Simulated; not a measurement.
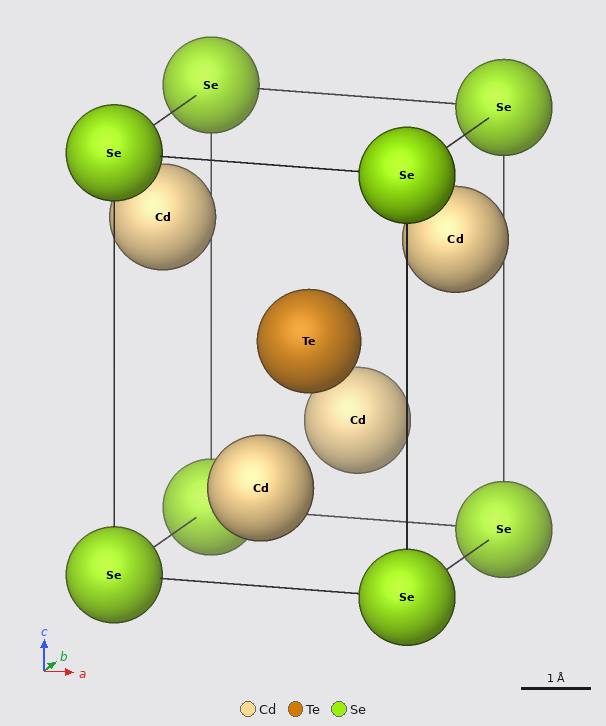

We look at a spheres-only model of the crystal slightly off an axis. Atoms at the boundary of the conventional unit cell (the box) are drawn once for each face, edge or corner they touch.

Cd2TeSe, space group P-4m2 (No. 115), a = 4.496 Å, b = 4.496 Å, c = 6.324 Å, α = 90.00°, β = 90.00°, γ = 90.00°. Origin of the cell: a structure listed in the Materials Project. Earlier steps of the study may have refined or changed the cell and positions. It was run through an electronic-structure code as a DFT input.

This one geometry was computed with an electronic-structure code (DFT, plane waves, PAW) at six levels of theory: PBE with spin-orbit coupling, PBE, r2SCAN, PBE0, LDA and HSE06. It was relaxed beforehand with r2SCAN.

**Which level gives the highest pressure at this volume, and what does that say about its equilibrium volume?**

Highest: PBE with spin-orbit coupling (1.2 GPa) and PBE (1.2 GPa), which points to the largest equilibrium volume. Lowest, with the smallest volume: LDA (-2.9 GPa). Levels within 0.5 GPa of each other can't be told apart.

**How does the band gap change with the level of theory?**

LDA: a gap of 0.20 eV, direct; PBE with spin-orbit coupling: a gap of 0.24 eV, direct; PBE: a gap of 0.46 eV, direct; r2SCAN: a gap of 0.92 eV, direct; HSE06: a gap of 1.32 eV, direct; PBE0: a gap of 1.93 eV, direct.

**Collect the results in a table.**

| level | cutoff (eV) | k-mesh of the run's cell | gap (eV) | pressure (GPa) |
| --- | --- | --- | --- | --- |
| PBE with spin-orbit coupling | 420 | 6×6×4 | 0.24 | 1.2 |
| PBE | 420 | 6×6×4 | 0.46 | 1.2 |
| r2SCAN | 500 | 6×6×4 | 0.92 | 0.0 |
| PBE0 | 420 | 4×4×4 | 1.93 | 0.1 |
| LDA | 420 | 6×6×4 | 0.20 | -2.9 |
| HSE06 | 420 | 4×4×4 | 1.32 | 0.2 |

Gaps are taken on the k-mesh or band path of each run.

Cost: 6 timed runs behind this (inputs of 4 atoms) took 9.1 s to 3 min of wall time each (median 44 s), on 2 threads of Arm Neoverse V1. For example: LDA single point, 9.1 s; PBE band structure, 19 s; r2SCAN single point, 24 s; PBE0 single point, 2.9 min; HSE06 single point, 3 min. Launch command: `dft run input.yaml --threads 2 --pin off --max-ram 2211MiB --backend cpu --events-out ev --progress --plain --runs-dir out`. The times give a sense of scale, and aren't a controlled comparison. The hosts were shared, so the times are rough. The program was a development build.
